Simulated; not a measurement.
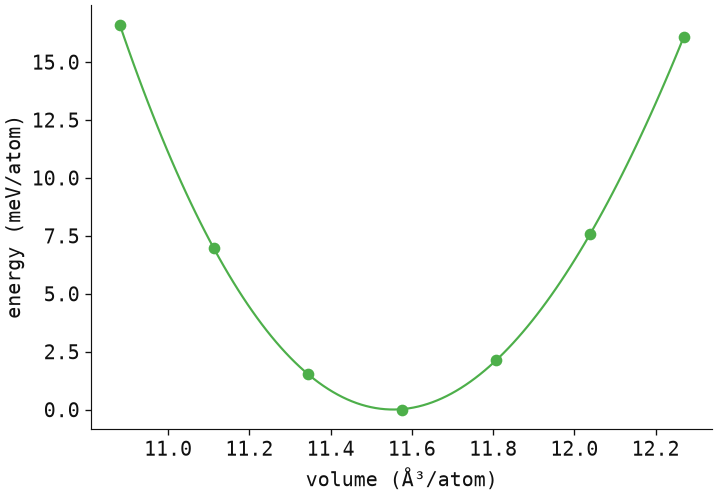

The plot gives the computed energy against volume for CoO, space group P6_3mc (No. 186).

Starting cell:
```cif
data_structure
_symmetry_space_group_name_H-M 'P 1'
_symmetry_Int_Tables_number 1
_cell_length_a 3.1976
_cell_length_b 3.1976
_cell_length_c 5.2287
_cell_angle_alpha 90.000
_cell_angle_beta 90.000
_cell_angle_gamma 120.000
_cell_volume 46.30
loop_
_atom_site_label
_atom_site_type_symbol
_atom_site_fract_x
_atom_site_fract_y
_atom_site_fract_z
_atom_site_occupancy
Co1 Co 0.33333 0.66667 0.50336 1
Co2 Co 0.00000 0.00000 0.00347 1
O1 O 0.33333 0.66667 0.87156 1
O2 O 0.00000 0.00000 0.37161 1
```

Computed with an electronic-structure code: all-electron LAPW DFT, collinear spins; energies at scaled volumes of the given cell, shape and fractions fixed, counted from the fit's minimum, third-order Birch-Murnaghan fit. Level: PBE, collinear spin.

```csv
setting,value
k mesh,10×10×5
occupations,Fermi–Dirac
smearing width,0.05 eV
potentials,"all electron LAPW, scalar relativistic"
program settings,basis error eV/atom 0.001
```

From this curve and the settings, what does the calculation give for the pressure at the same points?

The pressure falls from 8.14 GPa at volume 10.88 Å³/atom to −6.88 GPa at 12.27 Å³/atom, and changes sign near 11.55 Å³/atom.

```csv
volume (Å³/atom),pressure (GPa)
10.88,8.14
11.11,5.20
11.34,2.39
11.58,-0.24
11.81,-2.66
12.04,-4.87
12.27,-6.88
```

Keep in mind: the program warns: seeded moment not kept; the atomic fractions, and in a volume scan the shape, are frozen while scaling, which makes layered, chain and framework solids too stiff.

Timing: the PBE equation of state behind this (4 atoms in its input) needed 5.2 min of wall time on 4 threads of Intel Xeon 6975P-C (Granite Rapids). The host was shared, so the time is rough. The program was a development build.
